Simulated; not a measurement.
A series of calculations on YN

Part 1: Relaxation

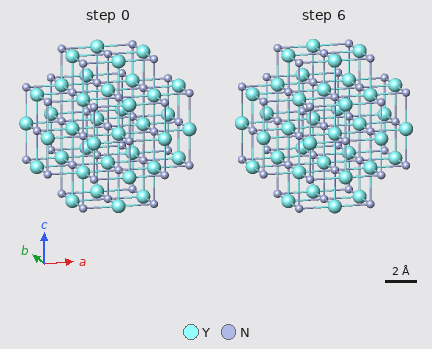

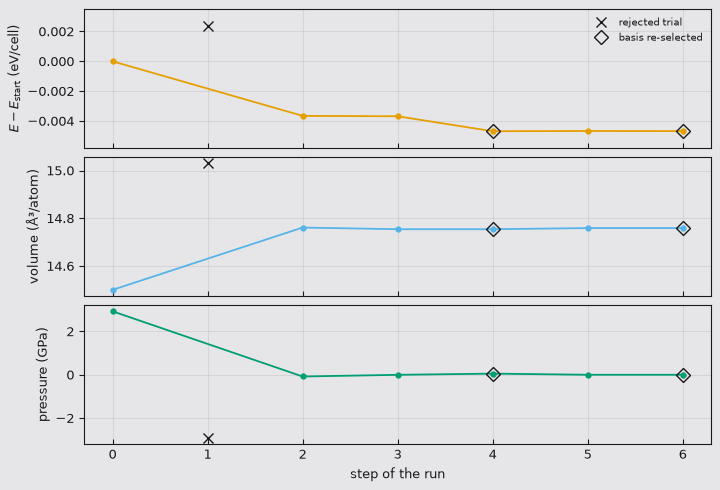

First and last geometry of a relaxation of crystalline YN (set up in Fm-3m), with the history of the run. A ball-and-stick model of the conventional cell (4 times the calculation's cell), seen slightly off an axis. Lengths and directions refer to the drawn axes.

Computed with an electronic-structure code, DFT PBE, scalar-relativistic, plane waves, PAW.

Input
```yaml
crystal:
  lattice:
    - [0.0, 2.4385, 2.4385]
    - [2.4385, 0.0, 2.4385]
    - [2.4385, 2.4385, 0.0]
  atoms:
    - { symbol: "Y", position: [0.0, 0.0, 0.0] }
    - { symbol: "N", position: [0.5, 0.5, 0.5] }
basis:
  ecutwfc: 420
kpoints:
  mp_grid: { grid: [12, 12, 12] }
hamiltonian:
  xc: pbe
scf:
  occupations: { method: gaussian, width: 0.01 }
output:
  forces: true
  stress: true
  eigenvalues: true
  write_density: true
  write_potential: true
  elf: true
  volumetric_format: npy
relax:
  adjacent_minimum: "off"
  f_tol: 0.005
  max_steps: 80
  cell: { stress_tol: 0.05 }
```

Launched with:
```bash
dft run input.yaml --threads 1 --pin off --max-ram 2560MiB --backend cpu --events-out ev --progress --plain --runs-dir out
```

> Did the run converge, and what did it change?

It converged. The atoms keep their places relative to the cell (all moves are under 0.005 Å). The volume changes by +1.8 %, with a = b = c 4.877 → 4.906 Å (+0.6 %). Near-neighbour distances that change, for instance: Y1–Y1 3.449 → 3.469 Å, Y1–N2 2.438 → 2.453 Å. The space group stays Fm-3m (No. 225). The energy falls by 4.7 meV per cell of the calculation in 3 accepted moves (6 points after the start). All forces vanish by symmetry, so only the cell relaxes. The pressure goes from 2.93 to 0.00 GPa. The line search rejected the trial step at point 1 of the run, counted from 0. At 2 points the geometry stayed and the basis and grid were re-selected for the new cell (energy shift of 1.0 meV per cell of the calculation at most each time).

| step | E − E(0), meV/atom | pressure, GPa | volume, Å³/atom | note |
| --- | --- | --- | --- | --- |
| 0 | 0.00 | 2.93 | 14.500 |  |
| 1 | 1.20 | -2.92 | 15.031 | rejected |
| 2 | -1.83 | -0.08 | 14.761 |  |
| 3 | -1.84 | 0.00 | 14.754 |  |
| 4 | -2.34 | 0.05 | 14.754 | same geometry, new basis |
| 5 | -2.33 | 0.00 | 14.759 |  |
| 6 | -2.34 | 0.00 | 14.759 | same geometry, new basis |

Part 2: Relaxation

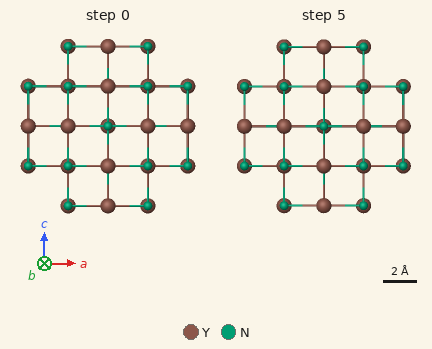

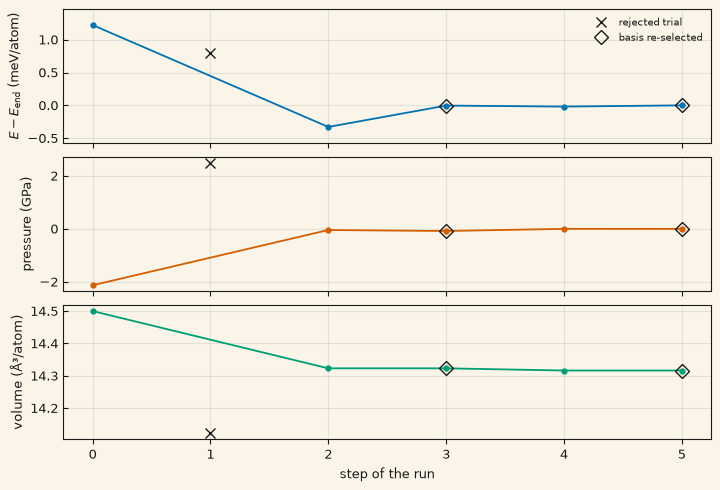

First and last geometry of a relaxation of crystalline YN (set up in Fm-3m), with the history of the run. Style: ball-and-stick. Shown: the conventional cell (4 times the calculation's cell), along the b axis. Lengths and directions refer to the drawn axes.

All numbers below come from an electronic-structure code, DFT PBEsol, scalar-relativistic, plane waves, PAW.

The input:
```yaml
crystal:
  lattice:
    - [0.0, 2.4385, 2.4385]
    - [2.4385, 0.0, 2.4385]
    - [2.4385, 2.4385, 0.0]
  atoms:
    - { symbol: "Y", position: [0.0, 0.0, 0.0] }
    - { symbol: "N", position: [0.5, 0.5, 0.5] }
basis:
  ecutwfc: 420
kpoints:
  mp_grid: { grid: [12, 12, 12] }
hamiltonian:
  xc: pbesol
scf:
  occupations: { method: gaussian, width: 0.01 }
output:
  forces: true
  stress: true
  eigenvalues: true
relax:
  adjacent_minimum: "off"
  f_tol: 0.005
  max_steps: 80
  cell: { stress_tol: 0.05 }
```

Command:
```bash
dft run input.yaml --threads 1 --pin off --max-ram 3072MiB --backend cpu --events-out ev --progress --plain --runs-dir out
```

### What do the curves and the structures tell?

It converged. The atoms keep their places relative to the cell (all moves are under 0.005 Å). The volume changes by −1.3 %, with a = b = c 4.877 → 4.856 Å (−0.4 %). Some distances before and after: Y1–Y1 3.449 → 3.434 Å, Y1–N2 2.438 → 2.428 Å. The space group stays Fm-3m (No. 225). The energy falls by 1.2 meV per atom in 2 accepted moves (5 points after the start). All forces vanish by symmetry, so only the cell relaxes. The pressure goes from −2.13 to 0.00 GPa. The line search rejected the trial step at point 1 of the run, counted from 0. At 2 points the geometry stayed and the basis and grid were re-selected for the new cell (energy shift of 0.3 meV per atom at most each time). The run took of the order of 9 core-seconds on a shared host.

```tsv
step	E − E(0), meV/atom	pressure, GPa	volume, Å³/atom	note
0	0.00	-2.13	14.500	
1	-0.43	2.48	14.122	rejected
2	-1.55	-0.05	14.323	
3	-1.23	-0.08	14.323	same geometry, new basis
4	-1.24	0.00	14.316	
5	-1.22	0.00	14.316	same geometry, new basis
```

Part 3: A change

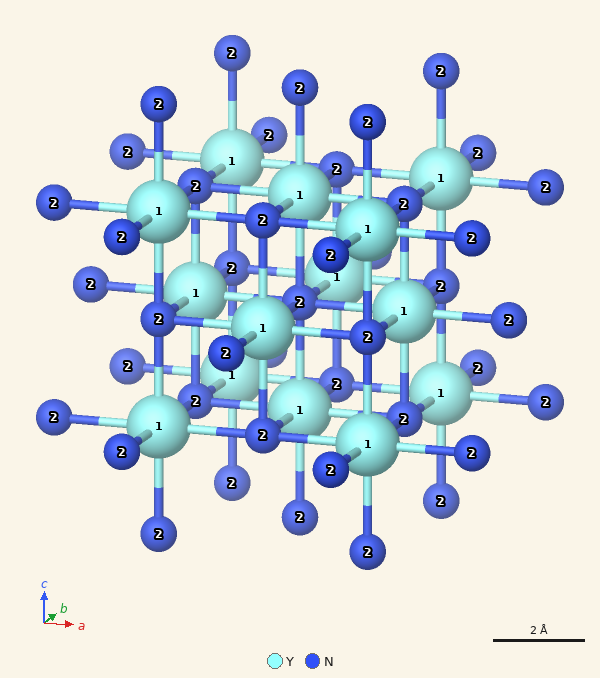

This is crystalline YN (set up in Fm-3m). A ball-and-stick model of the conventional cell (4 times the calculation's cell), seen slightly off an axis. Lengths and directions refer to the drawn axes.

Computed with DFT PBE, scalar-relativistic, plane waves, PAW. (plane-wave cutoff 420 eV; k-point mesh 12 × 12 × 12; occupations gaussian; smearing width 0.01 eV; no spin polarisation)

Change: All lengths are scaled by −2.0 % (volume −6.0 %), the atoms keeping their fractional coordinates. No relaxation follows.

Input
```yaml
crystal:
  lattice:
    - [0.0, 2.4028576611, 2.4028576611]
    - [2.4028576611, 0.0, 2.4028576611]
    - [2.4028576611, 2.4028576611, 0.0]
  atoms:
    - { symbol: "Y", position: [0.0, 0.0, 0.0] }
    - { symbol: "N", position: [0.5, 0.5, 0.5] }
basis:
  ecutwfc: 420
kpoints:
  mp_grid: { grid: [12, 12, 12] }
hamiltonian:
  xc: pbe
scf:
  occupations: { method: gaussian, width: 0.01 }
output:
  forces: true
  stress: true
  eigenvalues: true
  write_density: true
  write_potential: true
  elf: true
  volumetric_format: npy
```

Run as
```bash
dft run input.yaml --threads 1 --pin off --max-ram 2560MiB --backend cpu --events-out ev --progress --plain --runs-dir out
```

**Predict the response.**

It costs 29.4 meV per atom. The pressure goes from 0.0 to 11.2 GPa. All forces vanish by symmetry. Near-neighbour distances before and after: N–Y 2.453 → 2.403 Å. The space group stays Fm-3m (No. 225).

The changed structure in the same view:

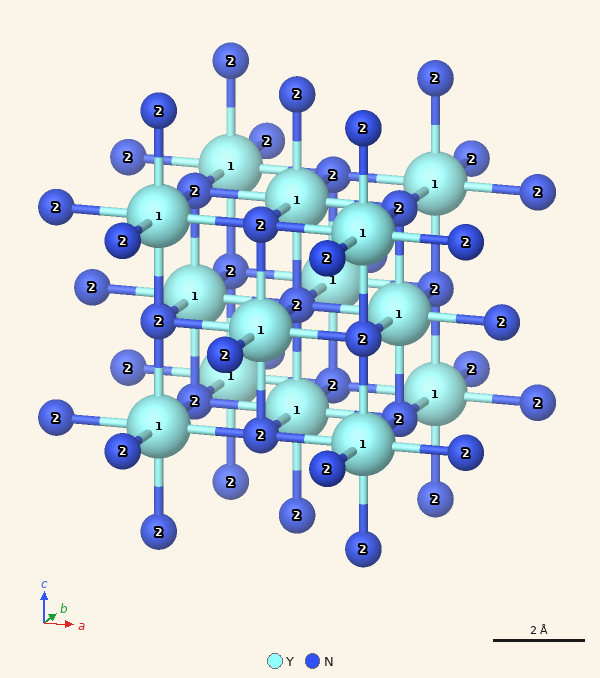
